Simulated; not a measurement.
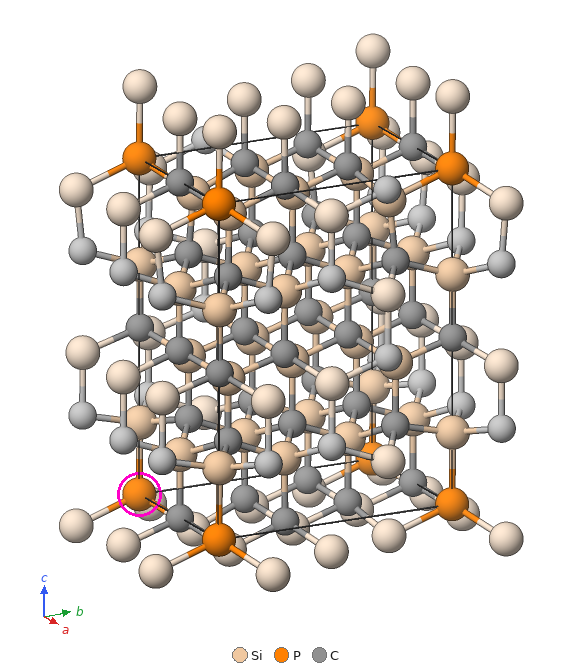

An orthographic ball-and-stick view of the structure, slightly off an axis. The frame is the cell (the run's own, in a reduced setting); atoms at its boundary are shown with their periodic copies. Every bond is drawn to its end, so some atoms lie outside the box, in fainter colours.

The lattice constants are a = 6.152 Å, b = 8.138 Å, c = 10.096 Å, α = 90.00°, β = 90.00°, γ = 100.89°.

The composition is Si24PC23.

How many neighbours does C have, and of what kind?

Each C has four Si in a distorted tetrahedral arrangement at about 1.8 to 1.9 Å.

What is the environment of the ringed atom?

It is the only phosphorus atom in the cell, bonded to four Si in a tetrahedral arrangement at about 2.1 Å.

In how many dimensions do the bonds extend?

The bonds build a three-dimensional framework.

It derives from a structure as deposited in the Crystallography Open Database, repeated into a supercell with a point defect put in. The atoms were relaxed in a fixed cell with the program, DFT, PBE, plane-wave PAW, scalar-relativistic.

At this level of theory the cell isn't at rest (compressed, at 11 GPa), so its distances can differ from those at equilibrium, the more so the softer the solid.

The run behind this (48 atoms in its input) took 12 min of wall time on one thread of Arm Neoverse V1, with a peak memory of 1.4 GiB. Launch command: `dft run input.yaml --threads 1 --pin off --max-ram 3072MiB --backend cpu --events-out ev --progress --plain --runs-dir out`. The host was shared, so the time is rough. The program was a development build.
